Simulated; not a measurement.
# ScC (Fm-3m): equation of state with a fit in Python

Wanted for ScC (Fm-3m): an equation of state with a fit.

All numbers are computed with an electronic-structure code through its Python package. Level of theory: DFT PBE, plane waves, PAW.

### 1 The structure

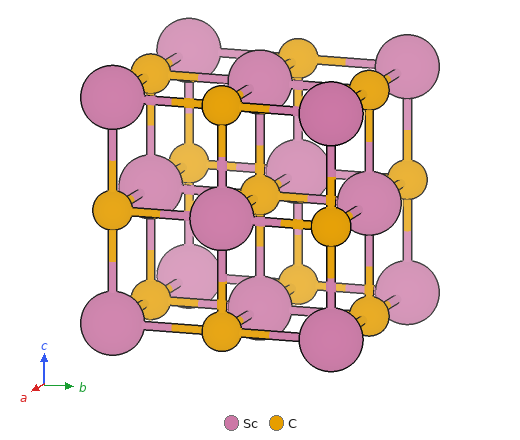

The starting structure, viewed slightly off an axis; scandium pink, carbon amber. The cell is the conventional one. Atoms on cell faces are repeated.

The script holds or builds the structure itself.

### 2 The code

scc_eos.py reads:

```python
"""Bulk modulus of ScC from an E(V) curve."""

import dft
import numpy as np
from pymatgen.analysis.eos import EOS

FUNCTIONAL = "pbe"
FILLING = "fermi_dirac"
BETA = 0.6
N_EMPTY = 6
ECUT = 500
KMESH = (9, 9, 9)

VECTORS = np.array([
    [0.0, 2.342873, 2.342873],
    [2.342873, 0.0, 2.342873],
    [2.342873, 2.342873, 0.0],
])
SITES = [
    ("Sc", (0.0, 0.0, 0.0)),
    ("C", (0.5, 0.5, 0.5)),
]


def crystal_on(cell):
    crystal = dft.Crystal(lattice=dft.Lattice.of(cell))
    for symbol, position in SITES:
        crystal = crystal.atom(symbol, position)
    return crystal

# uniform scaling of the cell
volumes, energies, pressures = [], [], []
for scale in np.linspace(0.94, 1.06, 7):
    cell = VECTORS * scale ** (1 / 3)
    setup = (
        crystal_on(cell).calculation()
        .functional(FUNCTIONAL)
        .accuracy("low")
        .occupations(FILLING)
        .mixing("broyden", ndim=4, beta=BETA)
        .scf(extra_bands=N_EMPTY, self_checks="low")
        .basis(ECUT)
        .kpoints(*KMESH)
        .stress()
    )
    report = setup.run(threads=1).report
    volumes.append(abs(np.linalg.det(cell)) / len(SITES))
    energies.append(report["free_energy_ev"] / len(SITES))
    pressures.append(np.trace(report["stress_gpa"]) / 3)
    print(f"V = {volumes[-1]:8.4f} A^3/atom  F = {energies[-1]:.5f} eV/atom  P = {pressures[-1]:8.3f} GPa")

for form in ["murnaghan"]:
    fit = EOS(eos_name=form).fit(volumes, energies)
    print(f"{form:18s} V0 {fit.v0:8.4f} A^3/atom  B0 {fit.b0_GPa:7.1f} GPa  B1 {fit.b1:5.2f}")
```

### 3 Launch

Command:

```bash
python scc_eos.py
```

Standard output:

```text
V =  12.0885 A^3/atom  F = -1193.51038 eV/atom  P =   10.318 GPa
V =  12.3457 A^3/atom  F = -1193.52378 eV/atom  P =    6.443 GPa
V =  12.6030 A^3/atom  F = -1193.53126 eV/atom  P =    2.935 GPa
V =  12.8602 A^3/atom  F = -1193.53339 eV/atom  P =   -0.240 GPa
V =  13.1174 A^3/atom  F = -1193.53066 eV/atom  P =   -3.114 GPa
V =  13.3746 A^3/atom  F = -1193.52353 eV/atom  P =   -5.717 GPa
V =  13.6318 A^3/atom  F = -1193.51243 eV/atom  P =   -8.073 GPa
murnaghan          V0  12.8398 A^3/atom  B0   151.7 GPa  B1  3.96
```

Run time: 5.4 s. Hardware: 1 thread of Arm Neoverse V2, shared host; peak memory 0.43 GiB.

Lines on the test bed's own set-up are left out of the output.

### 4 The runs side by side

One row for each of the 7 runs:

| run | volume (Å³/atom) | energy from run 4 (meV/atom) | pressure (GPa) | SCF cycles | CPU time (s) |
| --- | --- | --- | --- | --- | --- |
| 1 | 12.089 | 23.00 | 10.32 | 5 | 0.59 |
| 2 | 12.346 | 9.60 | 6.44 | 5 | 0.49 |
| 3 | 12.603 | 2.12 | 2.94 | 5 | 0.52 |
| 4 | 12.860 | 0.00 | -0.24 | 5 | 0.62 |
| 5 | 13.117 | 2.73 | -3.11 | 5 | 0.58 |
| 6 | 13.375 | 9.85 | -5.72 | 5 | 0.53 |
| 7 | 13.632 | 20.95 | -8.07 | 5 | 0.65 |

Energies are free energies F = E - TS of the smeared occupations. 

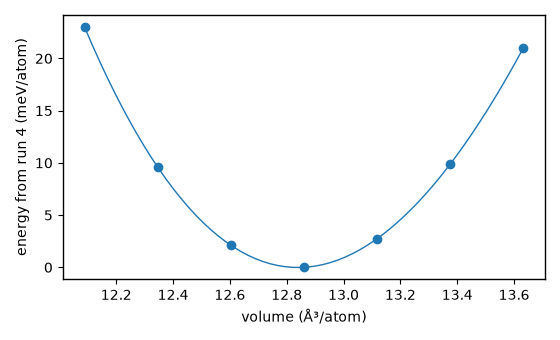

Energy against volume; the line is a third-order Birch-Murnaghan fit.

### 5 What came out

| quantity | value |
| --- | --- |
| runs compared | 7 |
| range of energy | 23.00 meV/atom |
| lowest point, volume (Å³/atom) | 12.860 |
| equilibrium volume (fit) | 12.84 Å³/atom |
| bulk modulus (fit) | 152 GPa |

**Reading.** A third-order Birch-Murnaghan fit through the 7 points (the script's own form differs a little) has its minimum at 12.84 Å³ an atom, 0.2 % below the typed cell, with a bulk modulus of 152 GPa and dB/dP = 4.0. From that minimum the energy rises by 23.0 meV an atom on the compressed side and 21.0 meV on the expanded side. Reading the output:
- Spin is left out of this run.
- For a metal this k-point mesh is coarse: on a finer one energies can move by several to tens of meV an atom and pressures by half a GPa or more, differences at one mesh by less.
- Pressure is positive in compression.
- This cell is a computed structure, which may not be the phase found in nature.
